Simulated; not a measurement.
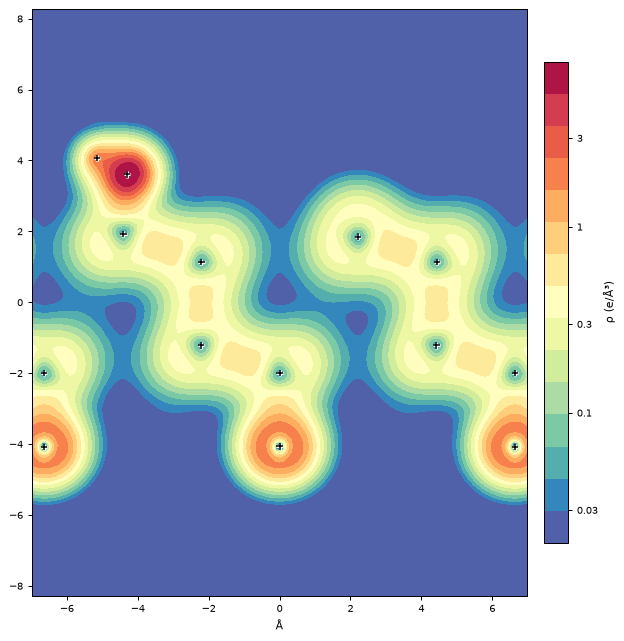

The valence charge density (pseudo) on a plane through atoms (crosses mark nuclei in the plane).

The calculation used DFT PBE+D3(BJ), scalar-relativistic, plane waves, PAW.

Candidates:
A. Si₁₆HCl₄O (slab), a = 7.67 Å, b = 7.67 Å, c = 24.87 Å, α = 90.00°, β = 90.00°, γ = 120.00°. Spin-polarised.
B. WN₂, a = 3.01 Å, b = 3.01 Å, c = 14.23 Å, α = 90.00°, β = 90.00°, γ = 120.00°. Space group R-3m.

### Which candidate gave the map?

Candidate A: Si₁₆HCl₄O on the (110) plane of the calculation cell, a cut from vacuum to vacuum, which holds Si, Cl, O and H. O–H (0.97 Å): ρ at the midpoint is about 3.7 e/Å³. Si–O (1.68 Å): ρ is about 1.1 e/Å³ halfway.

Time and hardware: of two timed runs behind this, the shorter needed 37 s of wall time and the longer 58 s, on 1 to 4 threads of Arm Neoverse V1 or Intel Xeon 6975P-C (Granite Rapids). Shared hosts; development build.
